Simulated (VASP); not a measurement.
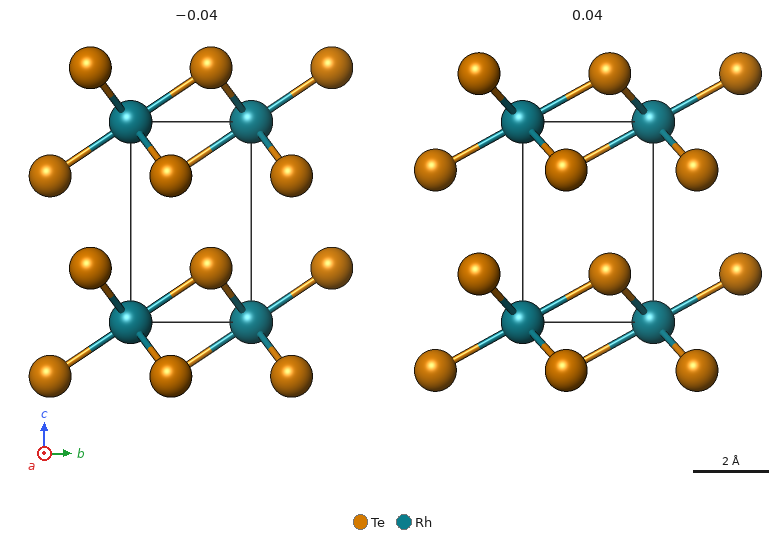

A crystal of Te₂Rh (set up in P-3m1), held at several strains, with the atoms relaxed (per unit of the tabulated number the cell is strained by 1.0 along [1 2 0], 1.0 along a). The picture shows the first and the last member. Style: ball-and-stick. Shown: the cell of the calculation, along the a axis.

Computed with VASP 6.6.1: PBE, VASP PAW PBE potentials, recommended. (plane-wave cutoff 520 eV; k-point mesh 8 × 8 × 5; occupations fermi-dirac; smearing width 0.05 eV; no spin polarisation)

| strain | energy (meV/atom) |
| --- | --- |
| −0.04 | 72.92 |
| −0.02 | 23.72 |
| −0.01 | 8.93 |
| 0.0 | 0.00 |
| 0.01 | −3.62 |
| 0.02 | ? |
| 0.04 | 11.33 |

Question: One row is withheld. What does the calculation give there?

Answer: A parabola through three neighbouring rows (0.0, 0.01, 0.04) gives, with Lagrange weights, (−0.5000)(0.00) + (1.3333)(−3.62) + (0.1667)(11.33) = −2.94 meV/atom. The calculation gives −2.55 meV/atom. The estimate is 0.39 meV/atom too low. The lowest tabulated energy lies at 0.01, so the unstrained cell isn't a minimum along this strain at this level. From the first member to the last: Te–Te 3.306 → 3.664 Å, Rh–Te 2.617 → 2.689 Å.

The whole series:

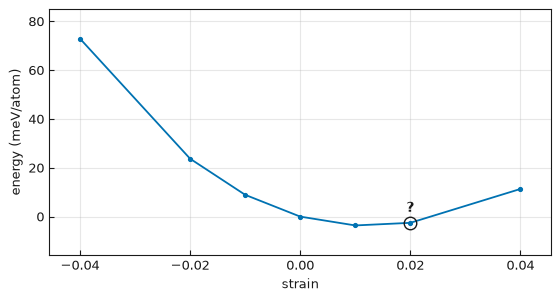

Time and hardware: 7 timed runs behind this (PBE relaxation; inputs of 3 atoms) took 48 to 76 s of wall time each (median 64 s), on one MPI rank of Intel Xeon 6975P-C (Granite Rapids). Launch command: `mpirun -np 1 vasp_std > vasp.out`. The hosts were shared, so the times are rough.
